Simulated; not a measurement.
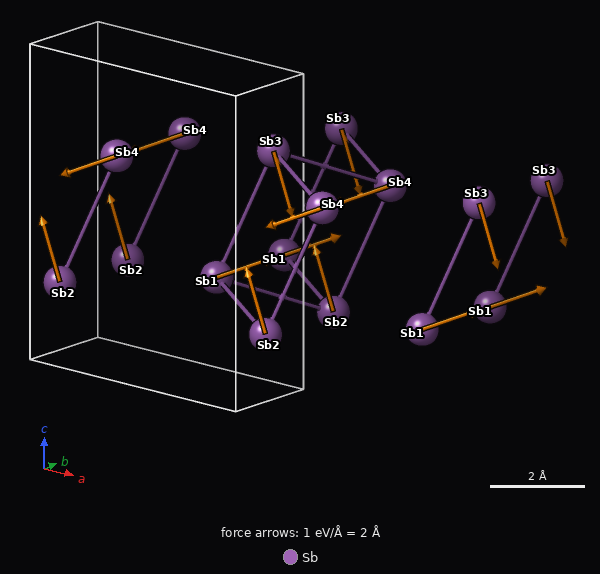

A changed version of a symmetric starting cell of Sb, with the computed forces as orange arrows. Besides, all lengths are scaled by +5.0 % (volume +15.7 %). A ball-and-stick model of the cell of the calculation, repeated 2 × 2 × 1 with one cell outlined, seen slightly off an axis.

Theory: DFT PBE, scalar-relativistic, plane waves, PAW. (plane-wave cutoff 420 eV; k-point mesh 10 × 10 × 8; occupations gaussian; smearing width 0.1 eV; no spin polarisation)

**How do the forces relate to the distortion?**

The atoms keep their fractional coordinates. No relaxation follows. The starting cell wasn't computed here and needn't be at equilibrium, so the pressure needn't be due to the change alone. The pressure is −5.1 GPa (not all of it need come from the change, since the unchanged cell can be under pressure at this level too). The principal stresses (compression positive) are −4.7 GPa along c, −4.8 GPa roughly along a, −5.8 GPa along b. The largest forces, 0.77 eV/Å, act on Sb2 and Sb3; on Sb2 it points along [−1 0 2]. Near-neighbour distances before and after: Sb–Sb 2.978 → 3.126 Å, Sb–Sb 2.917 → 3.063 Å. The space group stays P2_1/m (No. 11).

Cost: the PBE single point behind this (4 atoms in its input) took 62 s (wall time) on one thread (processor not recorded). The program was a development build.
